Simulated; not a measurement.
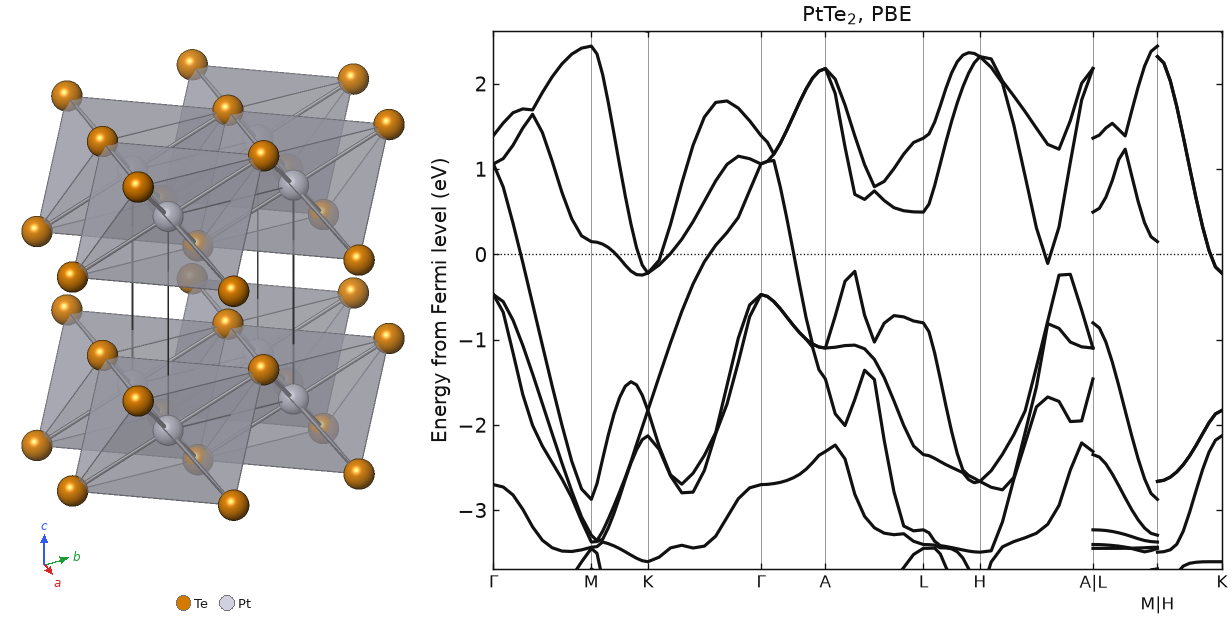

Band structure, beside the structure. Energies are counted from the Fermi level.

Calculation on CdI2-type PtTe2, space group P-3m1, 3 atoms in the cell, relaxed with r2SCAN+rVV10; a = 4.038 Å, c = 5.311 Å (hexagonal axes).

Method: PBE, built-in PAW set, no spin polarisation, no spin-orbit coupling, 12×12×6 k mesh, 420 eV cutoff, Fermi-Dirac smearing of 0.02 eV.

Does this material conduct, going by its bands?

Answer. A metal: bands cross the Fermi level along this path.

Which levels at L lie nearest to the Fermi level?

Answer. At L the nearest levels lie 0.80 eV below and 0.50 eV above the Fermi level.

Spin-orbit coupling is left out, which matters for Pt and Te. The cell is at 3 GPa in this functional. Bands are joined in order of energy, so crossings between the computed points show as kinks or gaps.

The PBE band structure behind this (3 atoms in its input) took 3.8 s on 2 threads (processor not recorded). Launch command: `dft run input.yaml --threads 2 --pin off --max-ram 2211MiB --backend cpu --events-out ev --progress --plain --runs-dir out`. The program was a development build.
